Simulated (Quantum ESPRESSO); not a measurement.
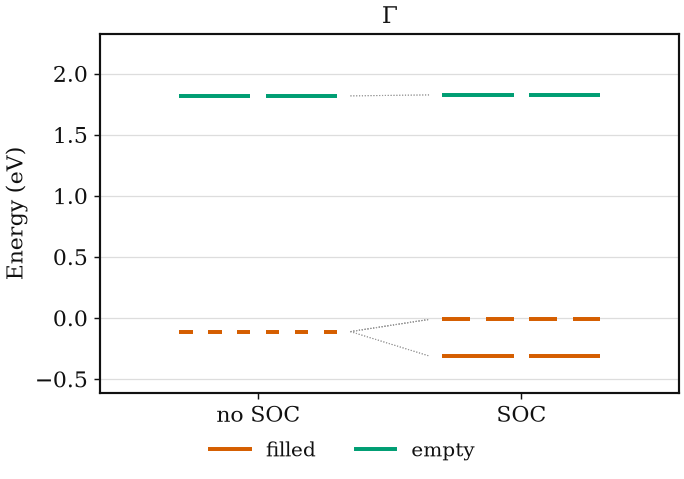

Levels at Γ, each bar one state with spin counted. Zero is the valence top without spin-orbit coupling, and the two sets are aligned on the mean of the six top valence states at Γ.

System: antifluorite-type K₂Se, space group Fm-3m (No. 225), 3 atoms in the primitive cell; cubic a = 7.777 Å. Run without spin-orbit coupling: LDA, GBRV 1.5 LDA, 6×6×6 k mesh, 612 eV cutoff, Fermi-Dirac smearing of 0.05 eV (Quantum ESPRESSO 7.5). Run with it: LDA, PseudoDojo 0.4 FR PBE standard, 3×3×3 k mesh, 1170 eV cutoff, Fermi-Dirac smearing of 0.05 eV (Quantum ESPRESSO 7.5). Neither carries moments.

> How does spin-orbit coupling split the valence top at Γ?

The threefold valence top at Γ (six states with spin) splits into a fourfold level on top and a twofold one 0.30 eV below it, the split-off level.

> What happens to the direct gaps?

The vertical gap goes from 1.93 to 1.84 eV at Γ. A third of the splitting is 0.10 eV, which accounts for the change at Γ: the fourfold level rises by about that much.

The two runs use different potential files, which adds a little to the differences. LDA, GGA and most meta-GGA functionals understate gaps. with SOC: the k mesh is coarse, so the values aren't converged. with SOC: the potentials were made for another functional.

Wall times with 3 atoms in the input: LDA single point, 25 s on 2 MPI ranks of Intel Xeon Platinum 8488C (Sapphire Rapids); LDA single point with spin-orbit coupling, 88 s on one thread of Arm Neoverse V1. Launch command of the longer: `OMP_NUM_THREADS=1 pw.x -in pw.in > pw.out`. This isn't a like-for-like benchmark. The hosts were shared with other jobs.
